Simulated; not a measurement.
Consider TiAl3.

The calculation's input:

```
crystal:
  lattice:
    - [3.9353869818, 0.0, 0.0]
    - [0.0, 3.9353869818, 0.0]
    - [0.0, 0.0, 3.9353869818]
  atoms:
    - { symbol: Ti, position: [0.0, 0.0, 0.0] }
    - { symbol: Al, position: [0.5, 0.5, 0.0] }
    - { symbol: Al, position: [0.5, 0.0, 0.5] }
    - { symbol: Al, position: [0.0, 0.5, 0.5] }
basis:
  ecutwfc: 420
kpoints:
  mp_grid: { grid: [10, 10, 10] }
hamiltonian:
  xc: pbesol
scf:
  occupations: { method: gaussian, width: 0.1 }
output:
  forces: true
  stress: true
  eigenvalues: true
  write_density: true
  write_potential: true
  elf: true
  volumetric_format: npy
relax:
  adjacent_minimum: "off"
  f_tol: 0.008
  max_steps: 50
  cell: { stress_tol: 0.08, p_target: 1.0 }
```

Command:

```sh
dft run input.yaml --threads 1 --pin off --max-ram 2560MiB --backend cpu --events-out ev --progress --plain --runs-dir out
```

Below, planes, directions and counts refer to the conventional cell (a = 3.94 Å, b = 3.94 Å, c = 3.94 Å, α = 90.00°, β = 90.00°, γ = 90.00°).

Space group Pm-3m; a cell that goes back to a database of computed crystals (as listed there, or changed since), not necessarily the ambient phase; computed without spin polarisation.

Computed with DFT PBEsol, scalar-relativistic, plane waves, PAW.

What will maps of the valence pseudo-density and electron localisation function show?

Answer. Ti–Al (2.78 Å): the density is about 0.22 e/Å³ at the midpoint; the ELF is about 0.35 at the midpoint.

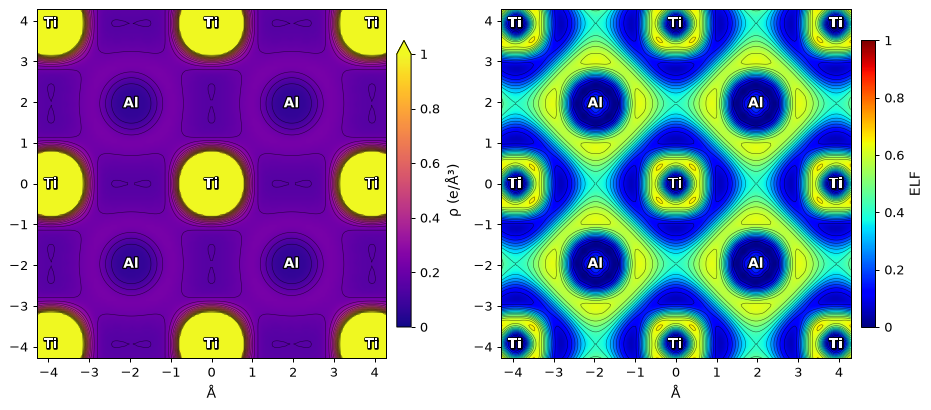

Computed valence pseudo-density and electron localisation function on the (001) plane of the conventional cell, in this order. 

Core electrons are frozen (PAW), and the valence fields are smoothed inside the atomic spheres.

Time and hardware: the run behind this (4 atoms in its input) took 11 s of wall time on one thread of Arm Neoverse V2, with a peak memory of 0.35 GiB. The host was shared with other jobs. The program was a development build.
